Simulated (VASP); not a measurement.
## ZnCdSe$_{2}$: 7 runs along one coordinate

System: ZnCdSe$_{2}$ (P-4m2, 4 atoms in the cell).
Method: Kohn-Sham DFT of a periodic cell, PBE, VASP PAW PBE potentials, recommended, no spin polarisation (VASP 6.6.1).

The 7 runs differ only in the geometry, by an even scaling of the cell at fixed fractional positions. The structure derives from a Materials Project entry.

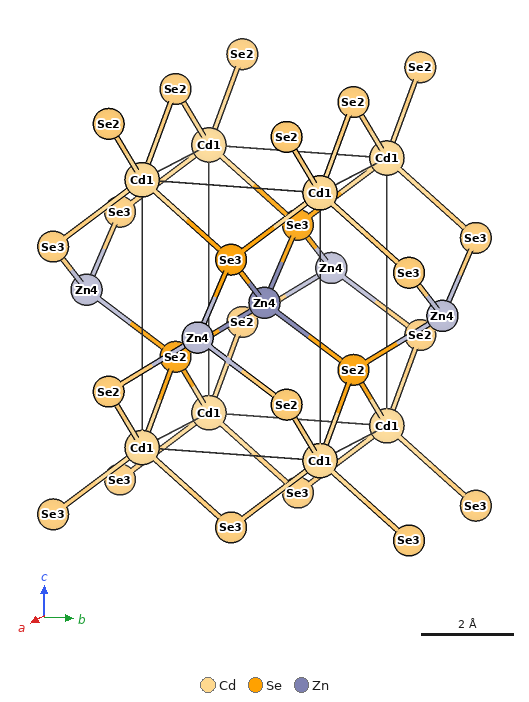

Figure 1. The structure of run 4 (ball-and-stick view of the cell of the calculation, seen slightly off an axis; neighbours outside the cell are drawn fainter; atoms are numbered from 1 in the order of the input).

## INCAR of run 4
```
PREC = Accurate ; ENCUT = 520
EDIFF = 1E-7 ; ISMEAR = -1
SIGMA = 0.05 ; LREAL = False
LASPH = True ; NELM = 100
ALGO = Normal ; ISIF = 2
LWAVE = False ; LCHARG = False
GGA = PE ; NBANDS = 26
```

## KPOINTS of run 4
```
Automatic mesh
0
Gamma
  7 7 5
```

## POSCAR of run 4
```
ZnCdSe2
1.0
    4.1504522600      0.0000000000      0.0000000000
    0.0000000000      4.1504522600      0.0000000000
    0.0000000000      0.0000000000      5.9619723100
Cd Se Zn
1 2 1
Direct
    0.0000000000      0.0000000000      0.0000000000
    0.5000000000      0.0000000000      0.2739225900
    0.0000000000      0.5000000000      0.7260774100
    0.5000000000      0.5000000000      0.5000000000
```

Command:
```bash
cat potpaw_PBE.64/Cd/POTCAR potpaw_PBE.64/Se/POTCAR potpaw_PBE.64/Zn/POTCAR > POTCAR
mpirun -np 1 vasp_std > vasp.out
```

Lattice vectors (Å) and fractional positions of run 4:
```
   4.150452    0.000000    0.000000
   0.000000    4.150452    0.000000
   0.000000    0.000000    5.961972
Cd  0.000000  0.000000  0.000000
Se  0.500000  0.000000  0.273923
Se  0.000000  0.500000  0.726077
Zn  0.500000  0.500000  0.500000
```

Run 3 has the same physical settings and fractional positions; its lattice vectors (Å) are:
```
   4.122596    0.000000    0.000000
   0.000000    4.122596    0.000000
   0.000000    0.000000    5.921958
```

## Results, with one run withheld

| run | volume per atom (Å³) | free energy per atom, from the lowest run given (meV) | pressure (GPa) | gap on the mesh (eV) |
| --- | --- | --- | --- | --- |
| 1 | 24.135 | 43.51 | 6.16 | 0.97 |
| 2 | 24.649 | 26.30 | 4.61 | 0.90 |
| 3 | 25.162 | ? | ? | ? |
| 4 | 25.676 | 5.54 | 1.96 | 0.78 |
| 5 | 26.189 | 1.07 | 0.84 | 0.73 |
| 6 | 26.703 | 0.00 | −0.16 | 0.67 |
| 7 | 27.216 | 1.98 | −1.06 | 0.62 |

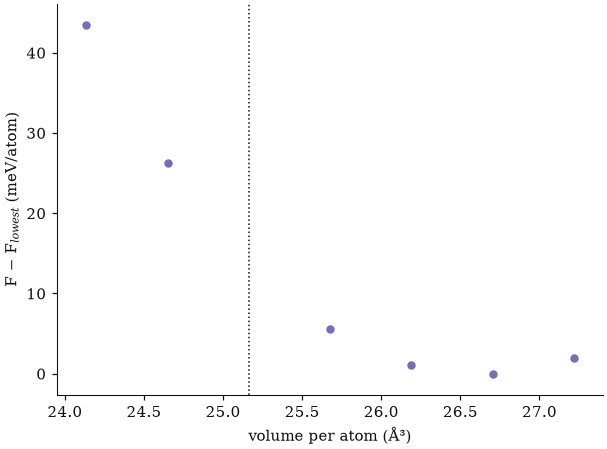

Figure 2. Free energy per atom of the runs given; the dotted line marks run 3.

Fit the runs given and predict run 3.

A cubic polynomial in V^(−2/3) (the Birch–Murnaghan form), fitted to the 6 runs given, misses them by under 0.01 meV per atom. With x = V^(−2/3) − 0.11476 Å⁻², it reads F = 4.9872 + 3903.1 x + 7.6125e+05 x² + 1.7852e+06 x³ (meV per atom). At run 3 it gives 13.82 meV per atom, and the run itself gives 13.81. The slope of the fit gives a pressure −dF/dV of 3.22 GPa there, and the run prints 3.21 GPa. The fit has its minimum at 26.618 Å³ per atom, where V d²F/dV² gives 50.3 GPa. Cell shape and fractional positions are held, so this is the stiffness under even scaling; the relaxed bulk modulus wasn't computed. The gap on the mesh goes, without turning, from 0.97 eV in run 1 to 0.62 eV in run 7; run 3 has 0.84 eV. These are gaps of this functional on this mesh, which can miss the band edges; they aren't the measured gap.

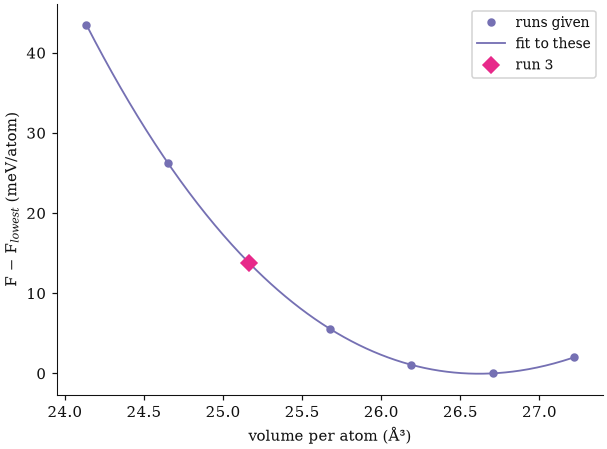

Figure 3. The fit and the withheld run.

## OSZICAR and lines of OUTCAR (run 3)
```
N       E                     dE             d eps       ncg     rms          rms(c)
DAV:   1     0.257426913645E+03    0.25743E+03   -0.16964E+04  1560   0.141E+03
DAV:   2     0.815940666094E+01   -0.24927E+03   -0.23884E+03  1626   0.331E+02
DAV:   3    -0.117777468301E+02   -0.19937E+02   -0.19759E+02  1888   0.976E+01
DAV:   4    -0.120966132918E+02   -0.31887E+00   -0.31834E+00  1762   0.118E+01
DAV:   5    -0.120986076859E+02   -0.19944E-02   -0.19941E-02  1854   0.945E-01    0.795E+00
DAV:   6    -0.114491039395E+02    0.64950E+00   -0.12038E+00  2156   0.220E+01    0.603E+00
DAV:   7    -0.114228194796E+02    0.26284E-01   -0.66572E-01  1728   0.564E+00    0.262E+00
DAV:   8    -0.114214113094E+02    0.14082E-02   -0.48757E-02  1662   0.253E+00    0.472E-01
DAV:   9    -0.114215574371E+02   -0.14613E-03   -0.31163E-03  1726   0.548E-01    0.165E-01
DAV:  10    -0.114218244990E+02   -0.26706E-03   -0.69144E-04  1696   0.245E-01    0.533E-02
DAV:  11    -0.114219584253E+02   -0.13393E-03   -0.22091E-04  1640   0.153E-01    0.399E-02
DAV:  12    -0.114219622081E+02   -0.37827E-05   -0.30392E-05  1782   0.541E-02    0.426E-03
DAV:  13    -0.114219638849E+02   -0.16768E-05   -0.53267E-06  1706   0.128E-02    0.218E-03
DAV:  14    -0.114219641332E+02   -0.24832E-06   -0.82492E-07  1646   0.578E-03    0.135E-03
DAV:  15    -0.114219642256E+02   -0.92445E-07   -0.32382E-08  1292   0.108E-03
   1 F= -.11421964E+02 E0= -.11421963E+02  d E =-.324195E-05
[... from OUTCAR:]
  free energy    TOTEN  =       -11.42196423 eV
  energy without entropy =      -11.42196098  energy(sigma->0) =      -11.42196260
 E-fermi :   1.8274     XC(G=0):  -9.1424     alpha+bet : -6.8530
  free  energy   TOTEN  =       -11.4219642256 eV
  energy  without entropy=      -11.4219609837  energy(sigma->0) =      -11.42196260
```

Wall times with 4 atoms in the input: PBE equation of state (6 runs), 36 to 51 s each; PBE single point, 44 s. They ran on one MPI rank of Intel Xeon 6975P-C (Granite Rapids). The times give a sense of scale, and aren't a controlled comparison. The hosts were shared with other jobs, which can slow a run.
